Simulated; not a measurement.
**AgBr: 7 runs along one coordinate**

System: AgBr (2 atoms in the cell).
Method: Kohn-Sham DFT of a periodic cell, LDA, all-electron LAPW, scalar-relativistic, no spin polarisation.

The 7 runs differ only in the geometry, by an even scaling of the cell at fixed fractional positions. The structure derives from an entry of the Crystallography Open Database.

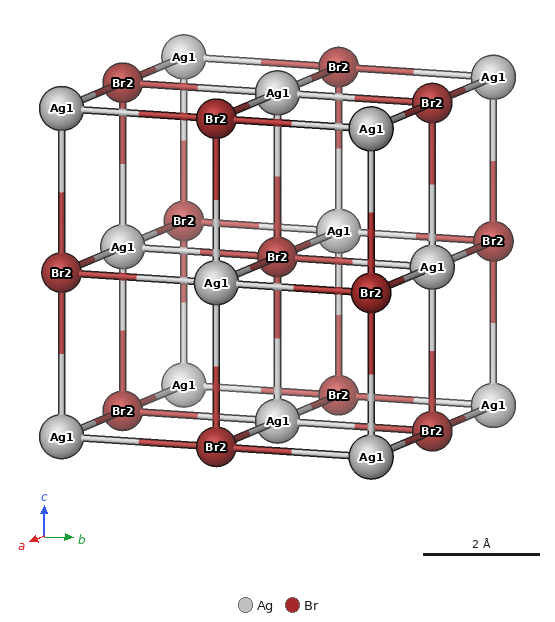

Figure 1. The structure of run 4 (ball-and-stick view of the cell 4 times as large as that of the calculation, set on its symmetry axes, seen slightly off an axis; atoms are numbered from 1 in the order of the input).

**Input of run 4**
```yaml
crystal:
  lattice:
    - [0.0, 2.87015, 2.87015]
    - [2.87015, 0.0, 2.87015]
    - [2.87015, 2.87015, 0.0]
  atoms:
    - { symbol: Ag, position: [0.0, 0.0, 0.0] }
    - { symbol: Br, position: [0.5, 0.5, 0.5] }
kpoints:
  mp_grid: { grid: [8, 8, 8] }
scf:
  occupations: { method: fermi_dirac, width: 0.05 }
hamiltonian:
  xc: lda
  pseudopotentials: { kind: all_electron, lapw: { basis_error: 0.001 } }
output:
  forces: true
  stress: true
  eigenvalues: true
```

Command:
```bash
dft run input.yaml --threads 1 --pin off --max-ram 3072MiB --backend cpu --events-out ev --progress --plain --runs-dir out
```

Run 6 differs from it as follows:
```diff
-    - [0.0, 2.87015, 2.87015]
-    - [2.87015, 0.0, 2.87015]
-    - [2.87015, 2.87015, 0.0]
+    - [0.0, 2.9079194629, 2.9079194629]
+    - [2.9079194629, 0.0, 2.9079194629]
+    - [2.9079194629, 2.9079194629, 0.0]
```

**Results, with one run withheld**

| run | volume per atom (Å³) | free energy per atom, from the lowest run given (meV) | pressure (GPa) | gap on the mesh (eV) |
| --- | --- | --- | --- | --- |
| 1 | 22.225 | 0.00 | −1.25 | 0.38 |
| 2 | 22.698 | 5.38 | −2.37 | 0.37 |
| 3 | 23.171 | 13.88 | −3.35 | 0.37 |
| 4 | 23.644 | 25.07 | −4.21 | 0.38 |
| 5 | 24.116 | 38.61 | −4.95 | 0.38 |
| 6 | 24.589 | ? | ? | ? |
| 7 | 25.062 | 71.53 | −6.14 | 0.39 |

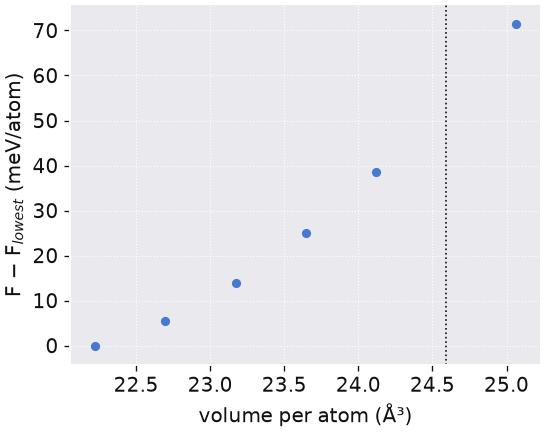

Figure 2. Free energy per atom of the runs given; the dotted line marks run 6.

Fit the runs given and predict run 6.

A cubic polynomial in V^(−2/3) (the Birch–Murnaghan form), fitted to the 6 runs given, misses them by at most 0.01 meV per atom. With x = V^(−2/3) − 0.12204 Å⁻², it reads F = 20.317 − 6993.5 x + 5.3287e+05 x² + 3.204e+06 x³ (meV per atom). At run 6 it gives 54.19 meV per atom, and the run itself gives 54.19. The slope of the fit gives a pressure −dF/dV of −5.59 GPa there, and the run prints −5.59 GPa. The fit has no minimum inside this range.

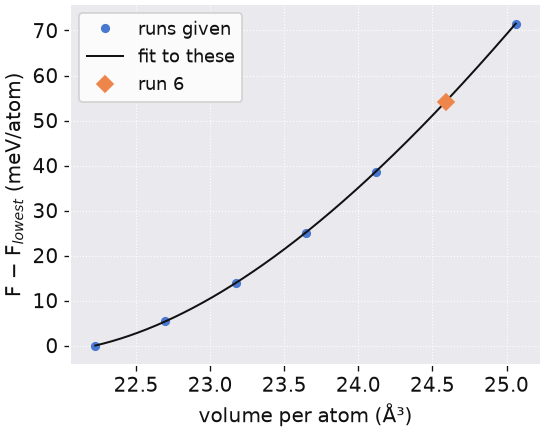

Figure 3. The fit and the withheld run.

**Output, shortened to warnings, some set-up lines, iterations and results (run 6)**
```
Basis set: ecut = 207.1362852307095 eV, 331 PW (Γ), exchange–correlation at level 2
Symmetry: 48 space group operations
k-points: 29 of 512
Initial density: superposition of atomic densities (chi_scale 0.1, normalization cell, long waves kept (reshape's long-wave potential 0.00 eV rms))
[...]
SCF iter   1: F=—  HF=-215360.462283 eV  |F-HF|=—  |Δ(HF+E_count)|=         —  Δρ=1.34e-2  dr2=1.85e-1  ethr=4.20e-4  ⟨swp⟩=2.7  Hψ=5019  notcnv=0
SCF iter   2: F=—  HF=-215360.376751 eV  |F-HF|=—  |Δ(HF+E_count)|=   8.55e-2  Δρ=2.84e-3  dr2=2.85e-3  ethr=6.46e-6  ⟨swp⟩=2.0  Hψ=4009  notcnv=0
SCF iter   3: F=—  HF=-215360.348293 eV  |F-HF|=—  |Δ(HF+E_count)|=   2.85e-2  Δρ=2.32e-3  dr2=3.80e-3  ethr=6.46e-6  ⟨swp⟩=3.0  Hψ=2507  notcnv=0
SCF iter   4: F=—  HF=-215360.346810 eV  |F-HF|=—  |Δ(HF+E_count)|=   1.48e-3  Δρ=6.54e-4  dr2=2.75e-4  ethr=6.46e-6  ⟨swp⟩=2.0  Hψ=2263  notcnv=0
SCF iter   5: F=—  HF=-215360.346756 eV  |F-HF|=—  |Δ(HF+E_count)|=   5.39e-5  Δρ=1.09e-4  dr2=3.32e-6  ethr=6.26e-7  ⟨swp⟩=2.0  Hψ=2263  notcnv=0
SCF iter   6: F=—  HF=-215360.346755 eV  |F-HF|=—  |Δ(HF+E_count)|=   8.71e-7  Δρ=2.81e-5  dr2=2.91e-7  ethr=7.54e-9  ⟨swp⟩=2.0  Hψ=2263  notcnv=0
SCF iter   7: F=-215360.346755 eV  HF=-215360.346755 eV  |F-HF|=6.11e-10  |Δ(HF+E_count)|=   1.31e-9  Δρ=3.16e-6  dr2=3.20e-9  ethr=6.61e-10  ⟨swp⟩=2.0  Hψ=2263  notcnv=0
SCF 1 converged in 7 iterations: F = -215360.346755 eV  dr2 = 3.20e-9
SCF converged after 7 iterations
Free energy (F): -215360.346755 eV
Harris-Foulkes:  -215360.346755 eV  (|F-HF|=6.11e-10)
Internal energy: -215360.346569 eV  (E = F + TS)
E sigma→0 (E₀):  -215360.346662 eV
Entropy (-TS):   -0.000185 eV (-0.093 meV/atom)
Fermi energy:    9.295657 eV
--- Per-component energies (eV) ---
  E_band       = -2243.396063
  E_kinetic    = 223653.420198
  E_xc         = -6352.472116
  E_electrostatic = -432661.294651  (all electrons and nuclei)
  E_smearing   = -0.000185  (= −TS)
  E_closure    = 0.000000  (closes the sum)
  E_atoms      = -215354.059138  (free atoms, spherical and without spin; not in F)
  Σ components = -215360.346755   (vs F -215360.346755, Δ=0.00e0)
  Basis errors (estimates in eV, not in F): energy 3.2e-4 per atom: plane waves 3.1e-4 (1.7e-4 summed), levels above the bands 1.5e-92, relativity 1.4e-9, radial functions 1.0e-5, core shells 7.7e-8; eigenvalues (radial functions only) 5.0e-6; not estimated: angular momenta, meshes, grids; target …
--- Forces (eV/Å), atoms counted from 1 ---
  atom   1  Ag    -0.00000000    -0.00000000     0.00000000
  atom   2  Br     0.00000000    -0.00000000     0.00000000
  max |Σ_I F_I| component: 7.07e-31 eV/Å
--- Stress (GPa, compression-positive) ---
       -5.588031       0.000000      -0.000000
        0.000000      -5.588031      -0.000000
       -0.000000      -0.000000      -5.588031
  P = ⅓ Tr σ = -5.5880 GPa (-55.880 kbar)
```

Run times: 7 timed runs behind this (LDA single point; inputs of 2 atoms) needed 7.4 to 7.8 s of wall time each (median 7.6 s), on one thread of Arm Neoverse V1. The hosts were shared, so the times are rough. The program was a development build.
